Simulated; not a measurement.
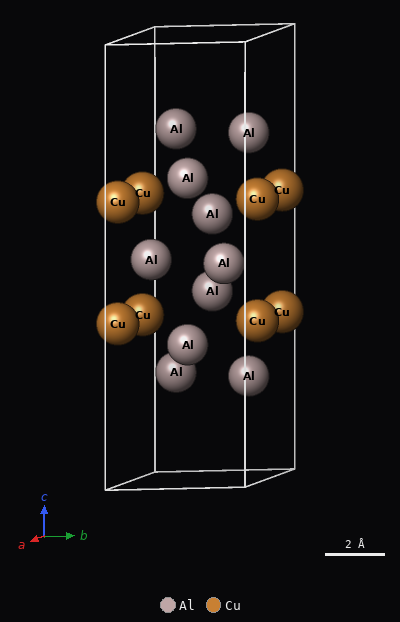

**Figure 1.** The input geometry (spheres-only view of the cell of the calculation, with the vacuum cut short, seen slightly off an axis). An atom can appear more than once, as a periodic image.

**Geometry relaxation, with input and output: Al5Cu2 (part 1 of 2)**

Al5Cu2 (slab, 14 atoms in the cell), computed with DFT PBE+D3(BJ), scalar-relativistic, plane waves, PAW, no spin polarisation.

The structure derives from an entry of the Crystallography Open Database. The input holds or restrains some coordinates. It belongs to a series of runs on one base structure; here: clean slab, lower half held.

## Input
```yaml
crystal:
  lattice:
    - [4.810382729, 0.0, 0.0]
    - [-2.4051913645, 4.2174816829, 0.0]
    - [0.0, 0.0, 25.4349633657]
  atoms:
    - { symbol: Al, position: [0.4082048453, 0.8164096906, 0.3341856592] }
    - { symbol: Al, position: [0.0917951547, 0.1835903094, 0.3341856592] }
    - { symbol: Al, position: [0.75, 0.5, 0.3866509235] }
    - { symbol: Cu, position: [0.75, 0.0, 0.4170928296] }
    - { symbol: Cu, position: [0.25, 0.0, 0.4170928296] }
    - { symbol: Al, position: [0.25, 0.5, 0.4475347357] }
    - { symbol: Al, position: [0.9082048453, 0.8164096906, 0.5] }
    - { symbol: Al, position: [0.5917951547, 0.1835903094, 0.5] }
    - { symbol: Al, position: [0.25, 0.5, 0.5524652643] }
    - { symbol: Cu, position: [0.25, 0.0, 0.5829071704] }
    - { symbol: Cu, position: [0.75, 0.0, 0.5829071704] }
    - { symbol: Al, position: [0.75, 0.5, 0.6133490765] }
    - { symbol: Al, position: [0.4082048453, 0.8164096906, 0.6658143408] }
    - { symbol: Al, position: [0.0917951547, 0.1835903094, 0.6658143408] }
basis:
  ecutwfc: 420
kpoints:
  mp_grid: { grid: [7, 7, 1] }
hamiltonian:
  xc: pbe
  dispersion: d3bj
scf:
  occupations: { method: gaussian, width: 0.1 }
output:
  forces: true
  eigenvalues: true
  write_density: true
  write_potential: true
  elf: true
  volumetric_format: npy
relax:
  adjacent_minimum: "off"
  f_tol: 0.03
  max_steps: 70
  constraints: [{ sites: [0, 1, 2, 3, 4, 5] }]
efield:
  axis: 3
  dipole_correction: true
  ramp_width: 0.04
```

Run on 4 threads of Arm Neoverse V2, 24 GiB of memory available, shared host.

Launch command:
```bash
dft run input.yaml --threads 4 --pin off --max-ram 10240MiB --backend cpu --events-out ev --progress --plain --runs-dir out
```

## Log
```
Engine: dft, aarch64-unknown-linux-gnu
Pseudopotentials: kind: paw
Pseudopotential: Al, paw, valence charge 3, recommended cutoff 420 eV (normal), Al.paw
Pseudopotential: Cu, paw, valence charge 19, recommended cutoff 420 eV (normal), Cu.paw
Functional definition: PBE
  parameter kappa = 0.804
  parameter beta = 0.06672455060314922
  exchange = pbe_x(kappa = kappa, mu = beta*pi^2/3)
  correlation = pbe_c(beta = beta)
Crystal: 14 atoms, lattice volume = 516.017 Å³
Basis set: ecut = 420 eV, 10023 PW (Γ), exchange–correlation on 72×72×360 points (8 copies of the dense FFT grid, shifted against one another)
Bands: 67, of which v1, the nominal top of the filled ones, is band 53 counted from 1 (52 counted from 0)
Symmetry: 4 space group operations
k-points: 16 of 49
Non-local potential: Al, projectors of the file, l = 0: 2, l = 1: 2, l = 2: 1
Non-local potential: Cu, projectors of the file, l = 0: 3, l = 1: 2, l = 2: 3, l = 3: 1
PAW form: soft (Blöchl's): semilocal exchange-correlation on the pseudo side does not see the compensation charge
PAW one-centre angular grid: Al, 110 points (default); XC on 64 Gauss nodes
PAW one-centre angular grid: Cu, 590 points (default); XC on 64 Gauss nodes
Initial density: superposition of atomic densities (neutral atoms: chi_scale 0, normalization atom), corrected by the library's trained network
Initial wavefunctions: pseudopotential atomic-orbital guess
Functional: x = pbe(κ = 0.804, μ = 0.2195149727645171), c = pbe(β = 0.06672455060314922)
SCF iter   1: F=—  HF=-31879.423489 eV  |F-HF|=—  |Δ(HF+E_count)|=         —  Δρ=2.43e-3  dr2=9.18e-2  ethr=1.77e-3  p=0.000 e·Å  D=3.13e-14 V/Å  ΔV_dip=-0.00 eV  dr2_dipole=3.46e-7  V_vac-E_F(+/−)=4.21/4.21 eV  ⟨swp⟩=9.4  Hψ=5194  notcnv=0  defer=12
efield: sawtooth ramp at fractional position 0.9800 (placed from the atoms, in the widest stretch of the axis that holds none; the zero of the levels goes with the place), width 0.0400; the density the first Hamiltonian is built on has a dipole p = 0.000 e·Å; the dipole correction subtracts the counter field D = 3.13e-14 V/Å, which shifts the + side's vacuum level by -0.00 eV against the − side's; the planar-averaged density in the ramp window peaks in size at 8.4e-6 e/Å³
preconditioner: auto → LDOS  [metal: Δε(μ)=0.025 eV  Ē_g=6.780 eV  σ=0.100 eV  W_gap=0.14  n_scr=82 (ndim 8)  ℏωp=14.1 eV  f_vac=0.522  D(μ)=6.30/eV (n_scr^D=12)  β→1.0]
SCF iter   2: F=—  HF=-31879.436988 eV  |F-HF|=—  |Δ(HF+E_count)|=   1.35e-2  Δρ=4.31e-3  dr2=5.95e-2  ethr=8.66e-5  p=-0.000 e·Å  D=-3.47e-5 V/Å  ΔV_dip=0.00 eV  dr2_dipole=3.03e-7  V_vac-E_F(+/−)=4.37/4.37 eV  ⟨swp⟩=2.1  Hψ=1943  notcnv=0  defer=76
SCF iter   3: F=—  HF=-31879.427998 eV  |F-HF|=—  |Δ(HF+E_count)|=   8.99e-3  Δρ=1.69e-3  dr2=9.91e-3  ethr=5.61e-5  p=-0.000 e·Å  D=-2.08e-5 V/Å  ΔV_dip=0.00 eV  dr2_dipole=1.12e-7  V_vac-E_F(+/−)=4.36/4.36 eV  ⟨swp⟩=2.0  Hψ=1607  notcnv=0  defer=76
SCF iter   4: F=—  HF=-31879.426196 eV  |F-HF|=—  |Δ(HF+E_count)|=   1.80e-3  Δρ=2.56e-4  dr2=5.12e-4  ethr=9.35e-6  p=-0.000 e·Å  D=-8.20e-6 V/Å  ΔV_dip=0.00 eV  dr2_dipole=1.47e-8  V_vac-E_F(+/−)=4.36/4.36 eV  ⟨swp⟩=2.2  Hψ=1606  notcnv=0  defer=76
SCF iter   5: F=—  HF=-31879.426163 eV  |F-HF|=—  |Δ(HF+E_count)|=   3.37e-5  Δρ=5.83e-5  dr2=9.00e-5  ethr=4.83e-7  p=-0.000 e·Å  D=-2.66e-6 V/Å  ΔV_dip=0.00 eV  dr2_dipole=5.77e-10  V_vac-E_F(+/−)=4.36/4.36 eV  ⟨swp⟩=2.5  Hψ=1999  notcnv=0  defer=76
SCF iter   6: F=-31879.426153 eV  HF=-31879.426170 eV  |F-HF|=1.71e-5  |Δ(HF+E_count)|=   7.20e-6  Δρ=5.63e-5  dr2=1.82e-5  ethr=2.12e-8  p=-0.000 e·Å  D=-6.33e-7 V/Å  ΔV_dip=0.00 eV  dr2_dipole=2.96e-11  V_vac-E_F(+/−)=4.36/4.36 eV  ⟨swp⟩=23.7  Hψ=12121  notcnv=0
SCF 1 converged in 6 iterations: F = -31879.426153 eV  dr2 = 1.82e-5
  greatest PAW one-centre occupation: 1.000 electrons in one spin orbital (limit 2), on the Cu atom at site 10 (counted from 0), in its partial waves of l = 0
relax step   1: F+E_penalty+E_count = -31879.42615275 eV  Δ(F+E_penalty+E_count) = +0.000e0 eV  max|allowed force component| = 2.267e-1 eV/Å  Δτ_max = 0.0000 Å  (6 SCF iters, dr2 threshold 2.25e-5 eV, accepted)
Initial density: handed on by an earlier stage of this run
Initial wavefunctions: those handed on with the density
iter 1 solved again at ethr=2.62e-5 eV; its pass at ethr=3.10e-3 eV (dr2=2.77e-2 eV) is discarded
SCF iter   1: F=—  HF=-31879.455930 eV  |F-HF|=—  |Δ(HF+E_count)|=         —  Δρ=1.40e-3  dr2=2.87e-2  ethr=2.62e-5  p=-0.000 e·Å  D=-3.87e-7 V/Å  ΔV_dip=0.00 eV  dr2_dipole=2.55e-3  V_vac-E_F(+/−)=4.35/4.35 eV  ⟨swp⟩=2.0  Hψ=3426  notcnv=0  defer=99
efield: sawtooth ramp at fractional position 0.9800 (handed on by an earlier solve), width 0.0400; the density the first Hamiltonian is built on has a dipole p = -0.000 e·Å; the dipole correction subtracts the counter field D = -3.87e-7 V/Å, which shifts the + side's vacuum level by +0.00 eV against the − side's; the planar-averaged density in the ramp window peaks in size at 5.0e-6 e/Å³
preconditioner: auto → LDOS  [metal: Δε(μ)=0.024 eV  Ē_g=6.737 eV  σ=0.100 eV  W_gap=0.14  n_scr=82 (ndim 8)  ℏωp=14.1 eV  f_vac=0.518  D(μ)=6.50/eV (n_scr^D=18)  β→1.0]
SCF iter   2: F=—  HF=-31879.452151 eV  |F-HF|=—  |Δ(HF+E_count)|=   3.78e-3  Δρ=1.03e-3  dr2=6.85e-3  ethr=2.62e-5  p=-0.001 e·Å  D=-3.29e-4 V/Å  ΔV_dip=0.01 eV  dr2_dipole=4.46e-4  V_vac-E_F(+/−)=4.37/4.36 eV  ⟨swp⟩=2.1  Hψ=1592  notcnv=0  defer=99
SCF iter   3: F=—  HF=-31879.452526 eV  |F-HF|=—  |Δ(HF+E_count)|=   3.75e-4  Δρ=1.39e-3  dr2=6.17e-3  ethr=6.46e-6  p=0.000 e·Å  D=1.72e-4 V/Å  ΔV_dip=-0.00 eV  dr2_dipole=1.12e-4  V_vac-E_F(+/−)=4.36/4.36 eV  ⟨swp⟩=2.0  Hψ=1820  notcnv=0  defer=99
SCF iter   4: F=—  HF=-31879.451381 eV  |F-HF|=—  |Δ(HF+E_count)|=   1.15e-3  Δρ=1.53e-4  dr2=2.77e-4  ethr=5.82e-6  p=0.000 e·Å  D=1.69e-4 V/Å  ΔV_dip=-0.00 eV  dr2_dipole=1.06e-5  V_vac-E_F(+/−)=4.36/4.36 eV  ⟨swp⟩=2.0  Hψ=1344  notcnv=0  defer=99
SCF iter   5: F=—  HF=-31879.451325 eV  |F-HF|=—  |Δ(HF+E_count)|=   5.55e-5  Δρ=5.63e-5  dr2=4.04e-5  ethr=2.61e-7  p=0.000 e·Å  D=1.03e-4 V/Å  ΔV_dip=-0.00 eV  dr2_dipole=6.27e-6  V_vac-E_F(+/−)=4.36/4.36 eV  ⟨swp⟩=2.1  Hψ=1595  notcnv=0  defer=99
iter 6 did not close the SCF: its close was put off until two iterations running show no level that it waits for move by more than its bar (scf_convergence_deferred on its scf_iter line)
SCF iter   6: F=-31879.451322 eV  HF=-31879.451324 eV  |F-HF|=1.63e-6  |Δ(HF+E_count)|=   1.32e-6  Δρ=1.67e-5  dr2=2.17e-6  ethr=3.03e-9  p=0.000 e·Å  D=1.02e-4 V/Å  ΔV_dip=-0.00 eV  dr2_dipole=3.53e-7  V_vac-E_F(+/−)=4.36/4.36 eV  ⟨swp⟩=22.1  Hψ=11279  notcnv=0
SCF iter   7: F=-31879.451323 eV  HF=-31879.451324 eV  |F-HF|=1.41e-6  |Δ(HF+E_count)|=   4.20e-7  Δρ=1.85e-5  dr2=1.29e-6  ethr=2.05e-9  p=0.000 e·Å  D=1.05e-4 V/Å  ΔV_dip=-0.00 eV  dr2_dipole=7.96e-8  V_vac-E_F(+/−)=4.36/4.36 eV  ⟨swp⟩=11.2  Hψ=9019  notcnv=0
SCF 2 converged in 7 iterations: F = -31879.451323 eV  dr2 = 1.29e-6
relax step   2: F+E_penalty+E_count = -31879.45132283 eV  Δ(F+E_penalty+E_count) = -2.517e-2 eV  max|allowed force component| = 1.760e-1 eV/Å  Δτ_max = 0.0598 Å  (7 SCF iters, dr2 threshold 3.21e-6 eV, accepted)
SCF iter   1: F=—  HF=-31879.463878 eV  |F-HF|=—  |Δ(HF+E_count)|=         —  Δρ=8.20e-4  dr2=1.07e-2  ethr=2.02e-4  p=0.000 e·Å  D=1.05e-4 V/Å  ΔV_dip=-0.00 eV  dr2_dipole=2.38e-5  V_vac-E_F(+/−)=4.35/4.35 eV  ⟨swp⟩=3.1  Hψ=2172  notcnv=0  defer=98
efield: sawtooth ramp at fractional position 0.9800 (handed on by an earlier solve), width 0.0400; the density the first Hamiltonian is built on has a dipole p = 0.000 e·Å; the dipole correction subtracts the counter field D = 1.05e-4 V/Å, which shifts the + side's vacuum level by -0.00 eV against the − side's; the planar-averaged density in the ramp window peaks in size at 5.3e-6 e/Å³
preconditioner: auto → LDOS  [metal: Δε(μ)=0.020 eV  Ē_g=6.710 eV  σ=0.100 eV  W_gap=0.11  n_scr=82 (ndim 8)  ℏωp=14.1 eV  f_vac=0.517  D(μ)=6.37/eV (n_scr^D=14)  β→1.0]
SCF iter   2: F=—  HF=-31879.463013 eV  |F-HF|=—  |Δ(HF+E_count)|=   8.65e-4  Δρ=1.24e-3  dr2=6.03e-3  ethr=1.01e-5  p=0.002 e·Å  D=6.84e-4 V/Å  ΔV_dip=-0.02 eV  dr2_dipole=2.98e-4  V_vac-E_F(+/−)=4.35/4.37 eV  ⟨swp⟩=2.3  Hψ=2037  notcnv=0  defer=98
SCF iter   3: F=—  HF=-31879.462804 eV  |F-HF|=—  |Δ(HF+E_count)|=   2.09e-4  Δρ=1.12e-3  dr2=4.26e-3  ethr=5.69e-6  p=0.003 e·Å  D=8.97e-4 V/Å  ΔV_dip=-0.02 eV  dr2_dipole=1.99e-4  V_vac-E_F(+/−)=4.34/4.36 eV  ⟨swp⟩=2.0  Hψ=1711  notcnv=0  defer=98
SCF iter   4: F=—  HF=-31879.462131 eV  |F-HF|=—  |Δ(HF+E_count)|=   6.73e-4  Δρ=3.14e-4  dr2=4.33e-4  ethr=4.01e-6  p=0.003 e·Å  D=9.92e-4 V/Å  ΔV_dip=-0.03 eV  dr2_dipole=5.27e-5  V_vac-E_F(+/−)=4.34/4.36 eV  ⟨swp⟩=2.0  Hψ=1309  notcnv=0  defer=98
SCF iter   5: F=—  HF=-31879.462064 eV  |F-HF|=—  |Δ(HF+E_count)|=   6.72e-5  Δρ=1.33e-4  dr2=7.85e-5  ethr=4.09e-7  p=0.003 e·Å  D=1.01e-3 V/Å  ΔV_dip=-0.03 eV  dr2_dipole=8.87e-6  V_vac-E_F(+/−)=4.34/4.36 eV  ⟨swp⟩=2.0  Hψ=1423  notcnv=0  defer=98
SCF iter   6: F=—  HF=-31879.462056 eV  |F-HF|=—  |Δ(HF+E_count)|=   8.03e-6  Δρ=2.16e-5  dr2=1.97e-6  ethr=7.41e-8  p=0.003 e·Å  D=1.05e-3 V/Å  ΔV_dip=-0.03 eV  dr2_dipole=1.85e-7  V_vac-E_F(+/−)=4.34/4.36 eV  ⟨swp⟩=2.1  Hψ=1555  notcnv=0  defer=98
SCF iter   7: F=-31879.462055 eV  HF=-31879.462056 eV  |F-HF|=4.78e-7  |Δ(HF+E_count)|=   5.30e-8  Δρ=1.23e-5  dr2=5.97e-7  ethr=1.83e-9  p=0.003 e·Å  D=1.06e-3 V/Å  ΔV_dip=-0.03 eV  dr2_dipole=3.42e-8  V_vac-E_F(+/−)=4.34/4.36 eV  ⟨swp⟩=22.4  Hψ=11320  notcnv=0
SCF 3 converged in 7 iterations: F = -31879.462055 eV  dr2 = 5.97e-7
  greatest PAW one-centre occupation: 1.000 electrons in one spin orbital (limit 2), on the Cu atom at site 9 (counted from 0), in its partial waves of l = 0
relax step   3: F+E_penalty+E_count = -31879.46205524 eV  Δ(F+E_penalty+E_count) = -1.073e-2 eV  max|allowed force component| = 3.364e-2 eV/Å  Δτ_max = 0.0715 Å  (7 SCF iters, dr2 threshold 1.94e-6 eV, accepted)
SCF iter   1: F=—  HF=-31879.462891 eV  |F-HF|=—  |Δ(HF+E_count)|=         —  Δρ=3.95e-4  dr2=6.49e-4  ethr=5.83e-6  p=0.003 e·Å  D=1.06e-3 V/Å  ΔV_dip=-0.03 eV  dr2_dipole=4.24e-7  V_vac-E_F(+/−)=4.34/4.36 eV  ⟨swp⟩=2.8  Hψ=2137  notcnv=0  defer=93
efield: sawtooth ramp at fractional position 0.9800 (handed on by an earlier solve), width 0.0400; the density the first Hamiltonian is built on has a dipole p = 0.003 e·Å; the dipole correction subtracts the counter field D = 1.06e-3 V/Å, which shifts the + side's vacuum level by -0.03 eV against the − side's; the planar-averaged density in the ramp window peaks in size at 5.5e-6 e/Å³
preconditioner: auto → LDOS  [metal: Δε(μ)=0.021 eV  Ē_g=6.710 eV  σ=0.100 eV  W_gap=0.12  n_scr=82 (ndim 8)  ℏωp=14.1 eV  f_vac=0.517  D(μ)=6.48/eV (n_scr^D=18)  β→1.0]
SCF iter   2: F=—  HF=-31879.462682 eV  |F-HF|=—  |Δ(HF+E_count)|=   2.09e-4  Δρ=1.69e-4  dr2=3.43e-4  ethr=6.12e-7  p=0.003 e·Å  D=1.21e-3 V/Å  ΔV_dip=-0.03 eV  dr2_dipole=1.24e-5  V_vac-E_F(+/−)=4.33/4.36 eV  ⟨swp⟩=3.1  Hψ=2307  notcnv=0  defer=93
SCF iter   3: F=—  HF=-31879.462626 eV  |F-HF|=—  |Δ(HF+E_count)|=   5.59e-5  Δρ=9.56e-5  dr2=3.29e-5  ethr=3.24e-7  p=0.003 e·Å  D=1.12e-3 V/Å  ΔV_dip=-0.03 eV  dr2_dipole=8.58e-11  V_vac-E_F(+/−)=4.33/4.36 eV  ⟨swp⟩=2.0  Hψ=1566  notcnv=0  defer=93
SCF iter   4: F=—  HF=-31879.462616 eV  |F-HF|=—  |Δ(HF+E_count)|=   1.01e-5  Δρ=9.44e-5  dr2=2.82e-5  ethr=3.10e-8  p=0.003 e·Å  D=1.13e-3 V/Å  ΔV_dip=-0.03 eV  dr2_dipole=7.42e-9  V_vac-E_F(+/−)=4.33/4.36 eV  ⟨swp⟩=2.5  Hψ=1801  notcnv=0  defer=93
SCF iter   5: F=—  HF=-31879.462612 eV  |F-HF|=—  |Δ(HF+E_count)|=   3.43e-6  Δρ=4.25e-5  dr2=5.76e-6  ethr=2.66e-8  p=0.003 e·Å  D=1.14e-3 V/Å  ΔV_dip=-0.03 eV  dr2_dipole=1.98e-8  V_vac-E_F(+/−)=4.33/4.36 eV  ⟨swp⟩=2.1  Hψ=1240  notcnv=0  defer=93
SCF iter   6: F=—  HF=-31879.462612 eV  |F-HF|=—  |Δ(HF+E_count)|=   4.50e-7  Δρ=1.18e-5  dr2=4.76e-7  ethr=5.44e-9  p=0.003 e·Å  D=1.14e-3 V/Å  ΔV_dip=-0.03 eV  dr2_dipole=1.88e-9  V_vac-E_F(+/−)=4.33/4.36 eV  ⟨swp⟩=2.1  Hψ=1461  notcnv=0  defer=93
SCF iter   7: F=-31879.462612 eV  HF=-31879.462612 eV  |F-HF|=1.34e-8  |Δ(HF+E_count)|=   1.71e-8  Δρ=3.02e-6  dr2=3.66e-8  ethr=9.43e-11  p=0.003 e·Å  D=1.14e-3 V/Å  ΔV_dip=-0.03 eV  dr2_dipole=2.19e-9  V_vac-E_F(+/−)=4.33/4.36 eV  ⟨swp⟩=18.2  Hψ=9696  notcnv=0
SCF 4 converged in 7 iterations: F = -31879.462612 eV  dr2 = 3.66e-8
relax step   4: F+E_penalty+E_count = -31879.46261169 eV  Δ(F+E_penalty+E_count) = -5.565e-4 eV  max|allowed force component| = 9.691e-3 eV/Å  Δτ_max = 0.0166 Å  (7 SCF iters, accepted)
```

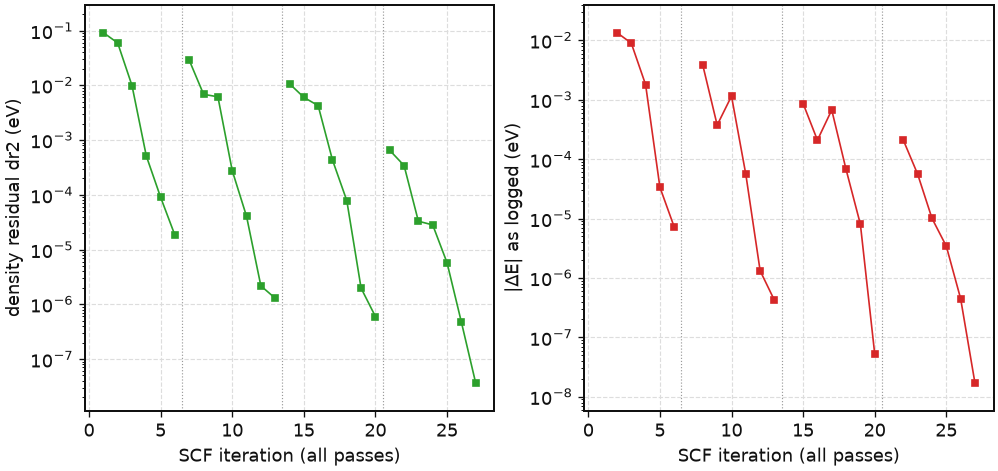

**Figure 2.** Convergence of the self-consistent field: density residual dr2 and size of the energy change against the SCF iteration. The dotted lines part the SCF passes of the relaxation: geometry steps, rejected trials and re-solves on a re-selected basis. The passes take 6, 7, 7 and 7 iterations.

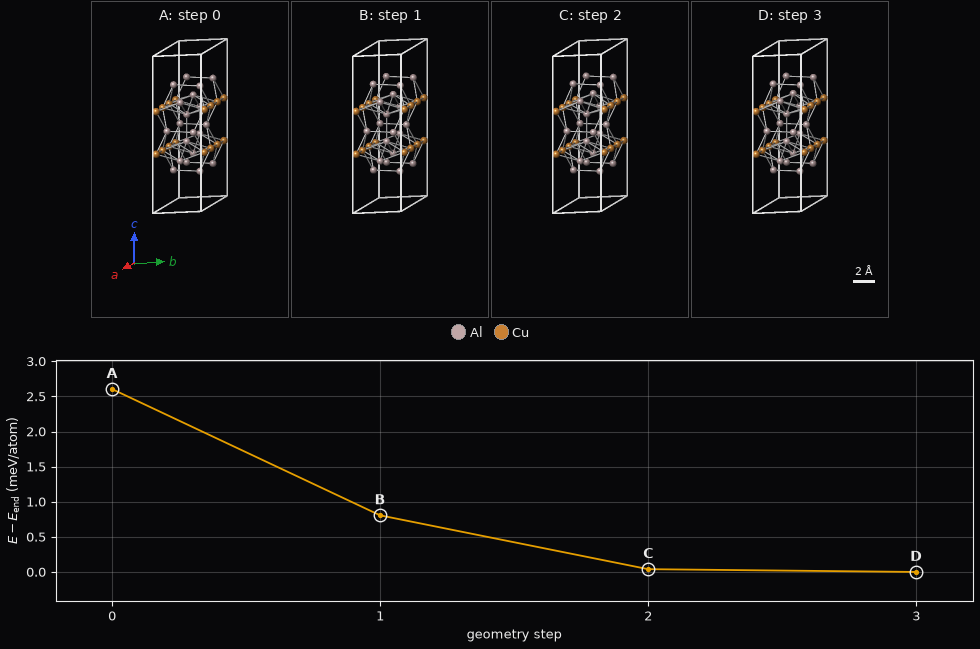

**Figure 3.** Frames of the restrained relaxation (ball-and-stick view of the 2 × 1 repeat of the cell, with the vacuum cut short, seen slightly off an axis) above the curves, on which the letters mark them (the first geometry is step 0 here and step 1 in the log).

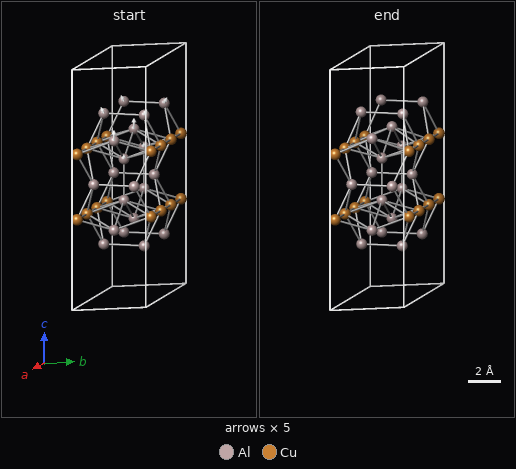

**Figure 4.** Before (left) and after (right) the restrained relaxation, at one scale (ball-and-stick view of the 2 × 1 repeat of the cell, with the vacuum cut short, seen slightly off an axis). The white arrows give the displacements, magnified 5 times. Al12 moves most: 0.15 Å. By element the largest moves are Al 0.15 Å, Cu 0.01 Å. The cell doesn't change. Among the contacts that change: Al13–Al14 2.669 → 2.748 Å, Al6–Al9 2.669 → 2.728 Å, Cu10–Al13 2.548 → 2.599 Å, Al9–Al12 2.861 → 2.909 Å. Among the angles that change: Cu10–Al12–Cu10 144.6° → 138.7°, Cu10–Al12–Cu11 111.7° → 108.7°, Al9–Al12–Al9 114.4° → 111.6°. After 3 geometry steps the energy has fallen by 2.6 meV per atom. Largest force component left free by the constraints: 0.23 eV/Å at the start, 0.0097 eV/Å at the end. (Atoms are counted from 1 in the order of the input.)
